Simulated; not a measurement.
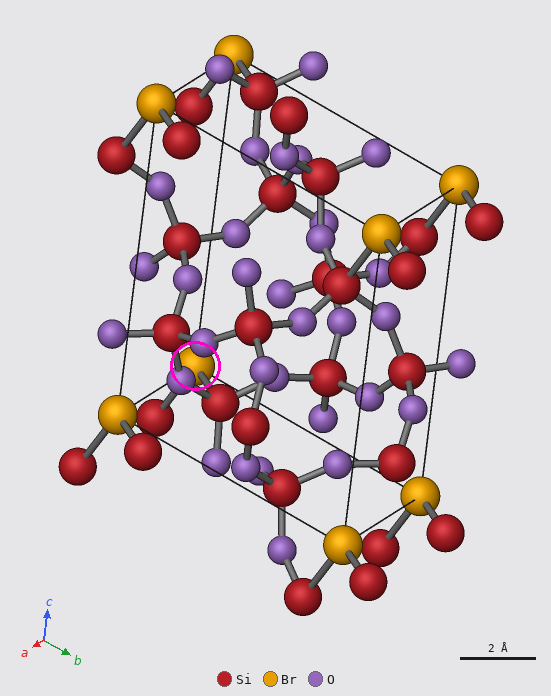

Structure drawing (ball-and-stick), viewed slightly off an axis. The edges of the cell (the run's own, in a reduced setting) are marked. Outside the box, the atoms bonded to those within are drawn.

Cell constants: a = 7.05 Å, b = 7.05 Å, c = 8.56 Å, α = 114.30°, β = 114.30°, γ = 90.00°.

The bonds drawn are Br–Si up to 2.68 Å, O–Si up to 2.05 Å (cut-off distances).

The composition is Si8BrO15.

What is O bonded to?

Each O has two Si in a bent arrangement at about 1.6 to 1.7 Å.

How do the bonded atoms link up through the crystal?

The bonds build a three-dimensional framework.

Starting structure: a measured structure from the Crystallography Open Database, repeated into a supercell with a point defect put in. The atoms were relaxed in a fixed cell with DFT, PBE, plane-wave PAW, scalar-relativistic.

The run behind this (24 atoms in its input) took 4.4 min on one thread of Intel Xeon Platinum 8488C (Sapphire Rapids), with a peak memory of 0.85 GiB. The host was shared with other jobs. The program was a development build.
